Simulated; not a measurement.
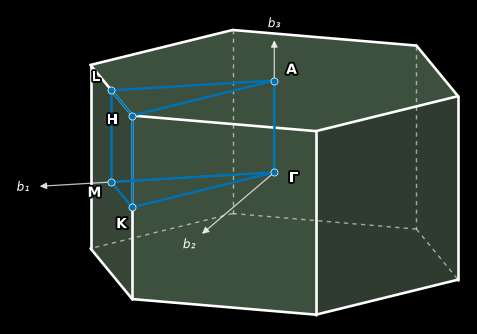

For Th2N2O, coordinates from a relaxation at fixed volume with DFT PBE, scalar-relativistic, plane waves, PAW: the figure shows the first Brillouin zone with its special points and a band path. The drawing is computed from the coordinates (standard cell, symmetry found to 0.002 Å).

Labels and path follow the convention of Hinuma et al. (2017), as computed by seekpath; the arrows show the directions of the reciprocal primitive vectors b₁, b₂, b₃.

> Name the Bravais lattice of the crystal.

A primitive hexagonal lattice (hP; extended symbol hP2). The zone is a hexagonal prism in its combinatorial type: 8 faces (6 with 4 edges, 2 with 6 edges), 18 edges, 12 vertices.

> Write the standard path through the labelled points.

Γ–M–K–Γ–A–L–H–A | L–M | H–K

Time and hardware: the PBE fixed-volume relaxation behind this (5 atoms in its input) needed 5.2 s on 8 threads (processor not recorded). The program was a development build.
